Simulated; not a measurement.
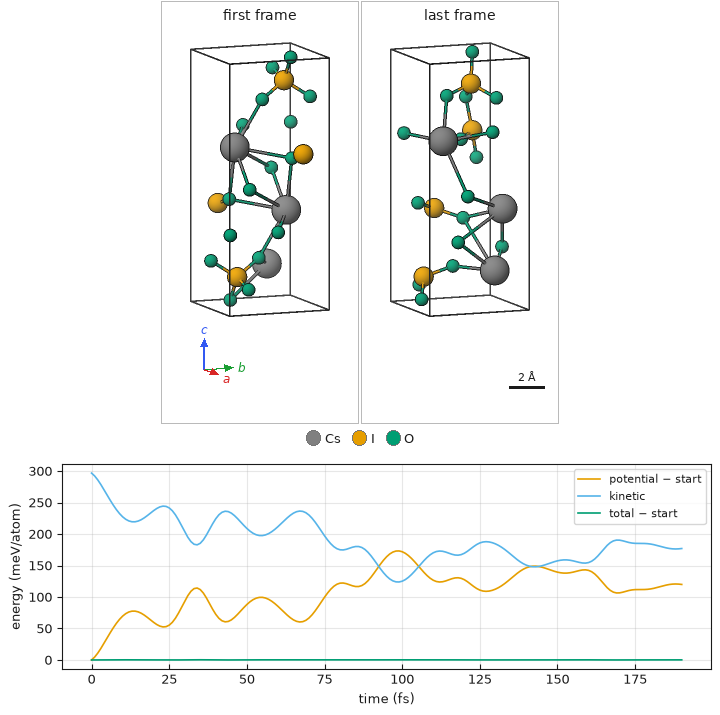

First-principles dynamics of CsIO₄ with a Cs vacancy (23 atoms in the cell), 190 fs long. Style: ball-and-stick. Shown: the simulation cell, slightly off an axis. Bonds to atoms that aren't drawn are left out.

Method: DFT LDA, scalar-relativistic, plane waves, PAW. Run with plane-wave cutoff 420 eV; k-point mesh 2 × 2 × 1; Fermi-Dirac smearing 0.05 eV; constant energy (NVE); velocities drawn for 2400 K; time step 1 fs.

**Is this trajectory numerically sound?**

The total energy stays between −0.025 and 0.32 meV per atom of its start. A straight-line fit has a slope that amounts to −0.0096 meV per atom over 190 fs (under 0.1 % of the mean kinetic energy), and the ripple about it is 0.2 % of the kinetic energy's fluctuation. With a drift under 2 % and a ripple under 7 %, the integration is accurate. Over the second half the temperature averages 1342 K (spread ±143 K). The potential energy in the second half lies on average 131 meV per atom above the first frame.

Limits of the set-up: the cell has an odd number of electrons but was run without spin polarisation; the k-point mesh is coarse for a cell with partly filled bands; the periodic images lie only 5.9 Å apart, so the values are limited by the cell's size.

The LDA dynamics run behind this (23 atoms in its input) took 21 min of wall time on 2 threads of Arm Neoverse V1, with a peak memory of 1.1 GiB. Launch command: `dft run input.yaml --threads 2 --pin off --max-ram 5120MiB --backend cpu --events-out ev --progress --plain --runs-dir out`. The host was shared with other jobs. The program was a development build.
